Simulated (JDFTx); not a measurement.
Run report: Pt, geometry relaxation (part 2 of 2)

Pt (Fm-3m, 1 atom in the cell); Kohn-Sham DFT of a periodic cell, PBE, unnamed-code-NC-PBE, no spin polarisation (JDFTx 1.7.0 (patched build)); cutoff 1142.88 eV, 10×10×10 k-mesh, fermi-dirac of 0.05 eV. The structure derives from an entry of the Crystallography Open Database.

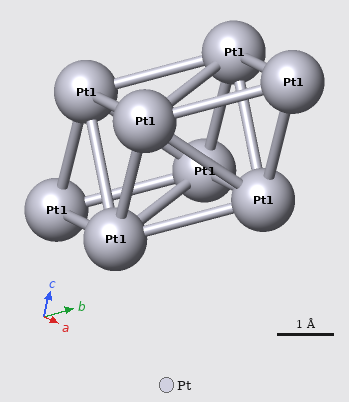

The geometry at step 3 of the log (ball-and-stick view of the cell of the calculation, seen slightly off an axis; atoms are numbered from 1 in the order of the input).

### Log, continued
```
-------------------------------------
        F =     -121.0567524023342969

LatticeMinimize: Iter:   2  F: -121.056752402334297  |grad|_K:  1.156e-03  alpha:  1.000e+00  linmin: -1.000e+00

#--- Lowdin population analysis ---
# oxidation-state Pt +0.146

-------- Electronic minimization -----------
Will mix electronic density at each iteration.
	FillingsUpdate:  mu: +0.830045708  nElectrons: 18.000000
	FillingsUpdate:  mu: +0.826582692  nElectrons: 18.000000
SCF: Cycle:  0   F: -121.056757387576013   dF: -1.458e-06   |Residual|: 4.727e-04   |deigs|: 2.610e-06
	FillingsUpdate:  mu: +0.826700841  nElectrons: 18.000000
SCF: Cycle:  1   F: -121.056757657252831   dF: -2.697e-07   |Residual|: 6.745e-05   |deigs|: 1.177e-04
	FillingsUpdate:  mu: +0.826715052  nElectrons: 18.000000
SCF: Cycle:  2   F: -121.056757666106648   dF: -8.854e-09   |Residual|: 1.655e-05   |deigs|: 1.532e-05
	FillingsUpdate:  mu: +0.826711105  nElectrons: 18.000000
SCF: Cycle:  3   F: -121.056757666985590   dF: -8.789e-10   |Residual|: 3.612e-06   |deigs|: 3.891e-06
	FillingsUpdate:  mu: +0.826710749  nElectrons: 18.000000
SCF: Cycle:  4   F: -121.056757667138783   dF: -1.532e-10   |Residual|: 1.184e-06   |deigs|: 1.001e-06
SCF: Converged (|Delta E|<1.000000e-09 for 2 iters).

Setting wave functions to eigenvectors of Hamiltonian
# Lattice vectors:
R =
[            0      3.75166      3.75166  ]
[      3.75166            0      3.75166  ]
[      3.75166      3.75166            0  ]
unit cell volume = 105.609

# Strain tensor in Cartesian coordinates:
[    0.0124399            0            0  ]
[            0    0.0124399            0  ]
[            0            0    0.0124399  ]

# Stress tensor in Cartesian coordinates [Eh/a0^3]:
[ -3.78196e-06            0            0  ]
[            0 -3.78196e-06            0  ]
[            0            0 -3.78196e-06  ]

# Ionic positions in cartesian coordinates:
ion Pt   0.000000000000000   0.000000000000000   0.000000000000000 1

# Forces in Cartesian coordinates:
force Pt   0.000000000000000   0.000000000000000  -0.000000000000000 1

# Energy components:
   Eewald =      -98.9891766765880732
       EH =       19.5575471162984655
     Eloc =      -72.5773363431611784
      Enl =        8.0713442829332358
      Exc =      -23.7562315315660690
 Exc_core =        9.4207028321176640
       KE =       37.2168750755402939
-------------------------------------
     Etot =     -121.0562752444256773
       TS =        0.0004824227131097
-------------------------------------
        F =     -121.0567576671387826

LatticeMinimize: Iter:   3  F: -121.056757667138783  |grad|_K:  1.482e-04  alpha:  1.000e+00  linmin: -1.000e+00

#--- Lowdin population analysis ---
# oxidation-state Pt +0.145

-------- Electronic minimization -----------
Will mix electronic density at each iteration.
	FillingsUpdate:  mu: +0.826710749  nElectrons: 18.000000
	FillingsUpdate:  mu: +0.826266334  nElectrons: 18.000000
SCF: Cycle:  0   F: -121.056757747825529   dF: -2.208e-08   |Residual|: 4.129e-05   |deigs|: 8.950e-07
	FillingsUpdate:  mu: +0.826276973  nElectrons: 18.000000
SCF: Cycle:  1   F: -121.056757753995882   dF: -6.170e-09   |Residual|: 2.160e-05   |deigs|: 1.057e-05
	FillingsUpdate:  mu: +0.826286909  nElectrons: 18.000000
SCF: Cycle:  2   F: -121.056757754337426   dF: -3.415e-10   |Residual|: 1.584e-05   |deigs|: 1.012e-05
	FillingsUpdate:  mu: +0.826281498  nElectrons: 18.000000
SCF: Cycle:  3   F: -121.056757754601861   dF: -2.644e-10   |Residual|: 4.341e-06   |deigs|: 5.540e-06
SCF: Converged (|Delta E|<1.000000e-09 for 2 iters).

Setting wave functions to eigenvectors of Hamiltonian
# Lattice vectors:
R =
[            0      3.75214      3.75214  ]
[      3.75214            0      3.75214  ]
[      3.75214      3.75214            0  ]
unit cell volume = 105.65

# Strain tensor in Cartesian coordinates:
[    0.0125703            0            0  ]
[            0    0.0125703            0  ]
[            0            0    0.0125703  ]

# Stress tensor in Cartesian coordinates [Eh/a0^3]:
[ -2.29899e-07            0            0  ]
[            0 -2.29899e-07            0  ]
[            0            0 -2.29899e-07  ]

# Ionic positions in cartesian coordinates:
ion Pt   0.000000000000000   0.000000000000000   0.000000000000000 1

# Forces in Cartesian coordinates:
force Pt   0.000000000000000  -0.000000000000000  -0.000000000000000 1

# Energy components:
   Eewald =      -98.9764372982463527
       EH =       19.5637225707767790
     Eloc =      -72.5959702036857806
      Enl =        8.0712820157946830
      Exc =      -23.7560302976738775
 Exc_core =        9.4207028178344654
       KE =       37.2164555665024466
-------------------------------------
     Etot =     -121.0562748286976387
       TS =        0.0004829259042184
-------------------------------------
        F =     -121.0567577546018612

LatticeMinimize: Iter:   4  F: -121.056757754601861  |grad|_K:  9.011e-06  alpha:  1.000e+00  linmin: -1.000e+00

#--- Lowdin population analysis ---
# oxidation-state Pt +0.145

-------- Electronic minimization -----------
Will mix electronic density at each iteration.
	FillingsUpdate:  mu: +0.826281498  nElectrons: 18.000000
	FillingsUpdate:  mu: +0.826259632  nElectrons: 18.000000
SCF: Cycle:  0   F: -121.056757755467345   dF: -2.009e-11   |Residual|: 1.830e-06   |deigs|: 7.836e-07
	FillingsUpdate:  mu: +0.826259157  nElectrons: 18.000000
SCF: Cycle:  1   F: -121.056757755537916   dF: -7.057e-11   |Residual|: 4.226e-07   |deigs|: 1.148e-06
SCF: Converged (|Delta E|<1.000000e-09 for 2 iters).

Setting wave functions to eigenvectors of Hamiltonian
LatticeMinimize: 	Wolfe criterion not satisfied: alpha: 1  (E-E0)/|gdotd0|: -1.81374  gdotd/gdotd0: 1.45479 (taking cubic step)

-------- Electronic minimization -----------
Will mix electronic density at each iteration.
	FillingsUpdate:  mu: +0.826259157  nElectrons: 18.000000
	FillingsUpdate:  mu: +0.826250594  nElectrons: 18.000000
SCF: Cycle:  0   F: -121.056757755747554   dF: -3.027e-12   |Residual|: 8.462e-07   |deigs|: 4.493e-07
	FillingsUpdate:  mu: +0.826250810  nElectrons: 18.000000
SCF: Cycle:  1   F: -121.056757755755939   dF: -8.384e-12   |Residual|: 8.409e-07   |deigs|: 7.984e-07
SCF: Converged (|Delta E|<1.000000e-09 for 2 iters).

Setting wave functions to eigenvectors of Hamiltonian
# Lattice vectors:
R =
[            0      3.75218      3.75218  ]
[      3.75218            0      3.75218  ]
[      3.75218      3.75218            0  ]
unit cell volume = 105.653

# Strain tensor in Cartesian coordinates:
[    0.0125799            0            0  ]
[            0    0.0125799            0  ]
[            0            0    0.0125799  ]

# Stress tensor in Cartesian coordinates [Eh/a0^3]:
[  -2.0668e-07            0            0  ]
[            0  -2.0668e-07            0  ]
[            0            0  -2.0668e-07  ]

# Ionic positions in cartesian coordinates:
ion Pt   0.000000000000000   0.000000000000000   0.000000000000000 1

# Forces in Cartesian coordinates:
force Pt   0.000000000000000   0.000000000000000  -0.000000000000000 1

# Energy components:
   Eewald =      -98.9754970930940488
       EH =       19.5641522765266629
     Eloc =      -72.5972959199907564
      Enl =        8.0712733065858746
      Exc =      -23.7560105697188462
 Exc_core =        9.4207028167847646
       KE =       37.2164003886129890
-------------------------------------
     Etot =     -121.0562747942933584
       TS =        0.0004829614625803
-------------------------------------
        F =     -121.0567577557559389

LatticeMinimize: Iter:   5  F: -121.056757755755939  |grad|_K:  8.101e-06  alpha:  1.341e+00  linmin: -1.000e+00
LatticeMinimize: Converged (|Delta F|<1.000000e-06 for 2 iters).

#--- Lowdin population analysis ---
# oxidation-state Pt +0.145

Dumping 'run.eigStats' ...
	eMin: -2.789769 at state 0 ( [ +0.000000 +0.000000 +0.000000 ] spin 0 )
	HOMO: +0.825750 at state 30 ( [ +0.000000 +0.500000 +0.500000 ] spin 0 )
	mu  : +0.826251
	LUMO: +0.826970 at state 5 ( [ +0.000000 +0.000000 +0.500000 ] spin 0 )
	eMax: +1.839085 at state 5 ( [ +0.000000 +0.000000 +0.500000 ] spin 0 )
	HOMO-LUMO gap: +0.001220
	Optical gap  : +0.010994 at state 23 ( [ +0.000000 +0.300000 +0.400000 ] spin 0 )
Done!
```

### Trajectory as extended XYZ (Å, eV, eV/Å), 6 frames, from step=0 to step=5
```
1
Lattice="0.0000 1.9609 1.9609 1.9609 0.0000 1.9609 1.9609 1.9609 0.0000" Properties=species:S:1:pos:R:3:forces:R:3 step=0 energy=-3294.10425
Pt    0.0000    0.0000    0.0000    0.0000   0.0000   0.0000
1
Lattice="0.0000 1.9641 1.9641 1.9641 0.0000 1.9641 1.9641 1.9641 0.0000" Properties=species:S:1:pos:R:3:forces:R:3 step=1 energy=-3294.10873
Pt    0.0000    0.0000    0.0000    0.0000   0.0000   0.0000
1
Lattice="0.0000 1.9833 1.9833 1.9833 0.0000 1.9833 1.9833 1.9833 0.0000" Properties=species:S:1:pos:R:3:forces:R:3 step=2 energy=-3294.12205
Pt    0.0000    0.0000    0.0000    0.0000   0.0000   0.0000
1
Lattice="0.0000 1.9853 1.9853 1.9853 0.0000 1.9853 1.9853 1.9853 0.0000" Properties=species:S:1:pos:R:3:forces:R:3 step=3 energy=-3294.12219
Pt    0.0000    0.0000    0.0000    0.0000   0.0000   0.0000
1
Lattice="0.0000 1.9855 1.9855 1.9855 0.0000 1.9855 1.9855 1.9855 0.0000" Properties=species:S:1:pos:R:3:forces:R:3 step=4 energy=-3294.12219
Pt    0.0000    0.0000    0.0000    0.0000   0.0000   0.0000
1
Lattice="0.0000 1.9856 1.9856 1.9856 0.0000 1.9856 1.9856 1.9856 0.0000" Properties=species:S:1:pos:R:3:forces:R:3 step=5 energy=-3294.12219
Pt    0.0000    0.0000    0.0000    0.0000   0.0000   0.0000
```

This output came from the following input.

### The input
```
lattice \
    0.0000000000     3.7055639578     3.7055639578 \
    3.7055639578     0.0000000000     3.7055639578 \
    3.7055639578     3.7055639578     0.0000000000
coords-type Cartesian
ion Pt     0.0000000000     0.0000000000     0.0000000000 1

ion-species pseudo/Pt.upf
elec-cutoff 42
elec-ex-corr gga-PBE
kpoint-folding 10 10 10
elec-smearing Fermi 0.0018374661
elec-n-bands 15
electronic-SCF nIterations 100 energyDiffThreshold 1e-09
electronic-minimize nIterations 30 energyDiffThreshold 1e-7
forces-output-coords Cartesian
lattice-minimize nIterations 40 energyDiffThreshold 1e-6

dump-name run.$VAR
dump End Ecomponents EigStats BandEigs Kpoints Forces Stress ElecDensity Dtot KEdensity
```

Run as:
```bash
jdftx -c 1 -i Pt.in -o Pt.out
```

### Key numbers

- outcome: converged
- space group (tolerance 0.01 Å): Fm-3m (225)
- electrons treated: 18
- free energy: −3294.1222 eV
- Fermi energy: 22.483 eV
- gap on the k-point mesh: none (metallic)
- pressure: 0.01 GPa
- final volume: 15.66 Å³
- largest force (length of the vector) at the end: under 0.001 eV/Å
- final cell: a = 2.808 Å, b = 2.808 Å, c = 2.808 Å, α = 60.00°, β = 60.00°, γ = 60.00°
- hardware: 1 thread of Arm Neoverse V1, 24 GiB of memory available, shared host

### Notes

Spin–orbit coupling is left out, which matters for Pt.
